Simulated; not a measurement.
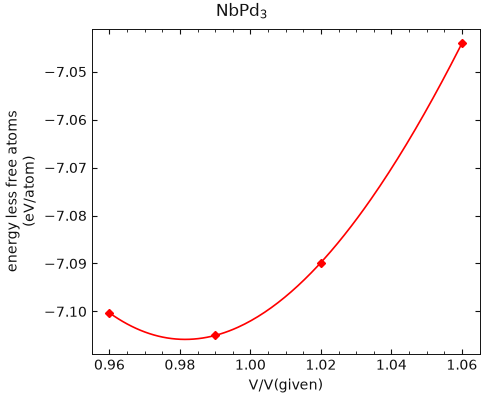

Plotted: energy less free atoms against V/V(given) for NbPd₃, space group I4/mmm (No. 139).

Cell as given: a = 4.830 Å, b = 4.830 Å, c = 4.830 Å, α = 132.77°, β = 132.77°, γ = 69.02°; 4 atoms.

How it was computed, with an electronic-structure code: periodic Kohn-Sham DFT of a crystal at fixed atoms, scaled to the stated factor times the given cell, energy less spherical unpolarised free atoms. Level: LDA.

| setting | value |
| --- | --- |
| method | all-electron LAPW |
| relativity | scalar |
| k mesh | 15×15×15 |
| occupations | Fermi–Dirac |
| smearing width | 0.03 eV |
| basis error target | 0.5 (meV/atom) |
| nucleus | Gaussian |

V(given) is 14.90 Å³/atom.

Question: Where is the energy less free atoms lowest, and are there other minima?

Answer: The lowest computed point is at V/V(given) 0.99 (−7.1050 eV/atom), and no other minimum shows.

Note: shape and atomic fractions are frozen while scaling, which makes layered, chain and framework solids too stiff.

The computed values:

```json
{"V/V(given)": "0.96", "energy less free atoms (eV/atom)": "-7.1003"}
{"V/V(given)": "0.99", "energy less free atoms (eV/atom)": "-7.1050"}
{"V/V(given)": "1.02", "energy less free atoms (eV/atom)": "-7.0898"}
{"V/V(given)": "1.06", "energy less free atoms (eV/atom)": "-7.0441"}
```

Timing: 4 timed runs behind this (inputs of 4 atoms) needed 7.4 to 8.4 min of wall time each, on one thread of AMD EPYC 7R43 (Zen 3). Launch command: `dft run input.yaml --threads 1 --pin off --max-ram 4096MiB --backend cpu --events-out ev --progress --plain --runs-dir out`. The hosts were shared with other jobs. The program was a development build.
